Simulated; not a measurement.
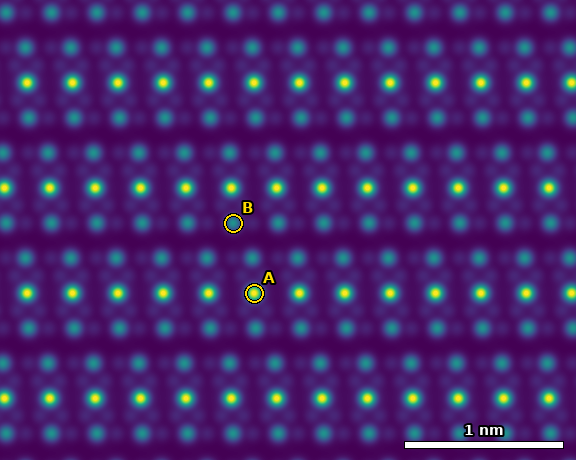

Dark-field STEM-like image of Cs₂ThCl₆ (P-3m1, No. 164) along [201]. Simulation: incoherent imaging, intensity Z^1.8 per atom, probe width 0.75 Å, thin sample. The probe carries 25 % of its weight in a tail 2.5 times as wide. The display is stretched by a gamma of 0.8; percentages refer to the linear signal. Model: coordinates from a relaxation at fixed volume with the program, DFT r2SCAN, scalar-relativistic, plane waves, PAW.

```
Cs Th Cl
1.0
     7.78187    0.00000    0.00000
    -3.89094    6.73930    0.00000
     0.00000    0.00000    6.26770
Cs Th Cl
2 1 6
Direct
  0.33333 0.66667 0.73136
  0.66667 0.33333 0.26864
  0.00000 0.00000 0.00000
  0.16736 0.83264 0.23623
  0.16736 0.33472 0.23623
  0.66528 0.83264 0.23623
  0.83264 0.16736 0.76377
  0.33472 0.16736 0.76377
  0.83264 0.66528 0.76377
```

### What lies under each ring?

A: Th (1 Th per 16.78 Å along the beam; the brightest kind). B: Cs (1 Cs per 16.78 Å along the beam; about 40 % of the brightest peak). Brightness is counted from the darkest point of the image.

Run time: the r2SCAN fixed-volume relaxation behind this (9 atoms in its input) needed 17 s (wall time) on 8 threads (processor not recorded). The program was a development build.
